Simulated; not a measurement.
Cell and atoms:

Space group P-6m2 (No. 187). a = 2.750 Å, b = 2.750 Å, c = 2.683 Å, α = 90.00°, β = 90.00°, γ = 120.00°
| atom | site | symmetry | x | y | z |
| --- | --- | --- | --- | --- | --- |
| Nb | 1f | -6m2 | 0.6667 | 0.3333 | 0.5000 |
| N | 1c | -6m2 | 0.3333 | 0.6667 | 0.0000 |

**Give a crystallographic description of this input.**

The formula is NbN. Space group P-6m2 (No. 187), lattice primitive hexagonal. It adopts the structure known as tungsten carbide (WC) type. The cell comprises 1 formula unit: 1 Nb, 1 N. Nb is coordinated by eight Nb and six N (2.68 to 2.75 Å to Nb, 2.08 Å to N). About every N there are six Nb in a trigonal prismatic arrangement at 2.08 Å. The bonds build a three-dimensional framework.

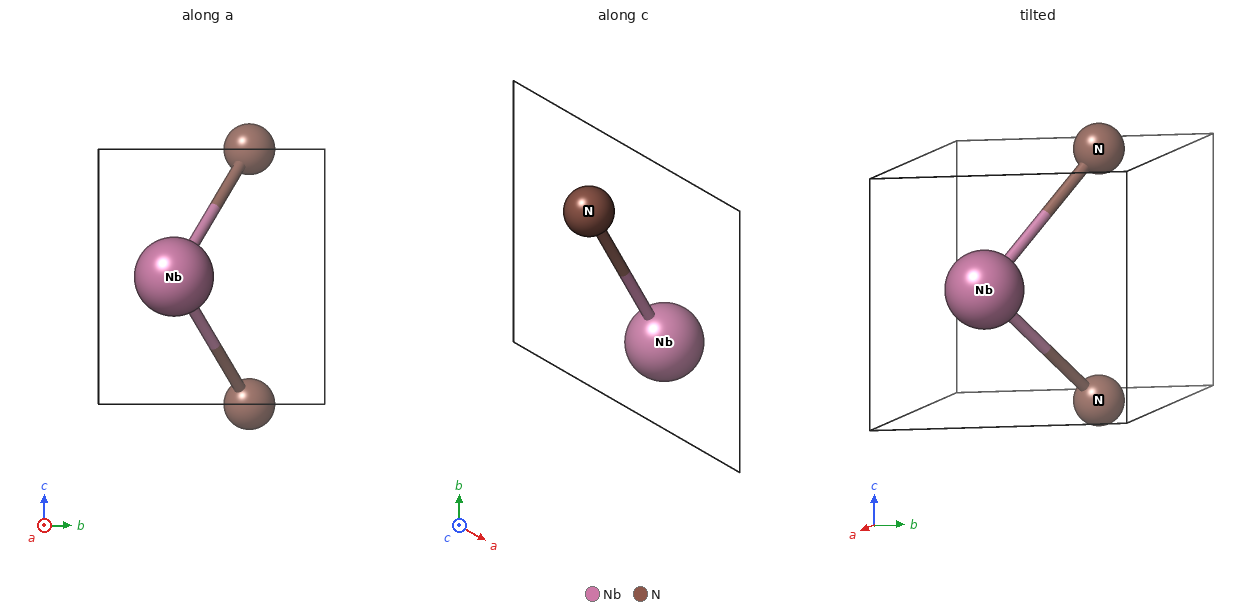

The crystal in a ball-and-stick representation, seen along the a axis, along the c axis and slightly off an axis. The lines enclose the conventional unit cell; boundary atoms appear with their images.

It goes back to a structure listed in the Materials Project. Earlier steps of the study may have refined or changed the cell and positions. It was run through an electronic-structure code as a DFT input.

Cost: the PBE single point behind this (2 atoms in its input) took 2.6 s of wall time on one thread (processor not recorded). Command: `dft run input.yaml --threads 1 --pin off --max-ram 1331MiB --backend cpu --events-out ev --progress --plain --runs-dir out`. The program was a development build.
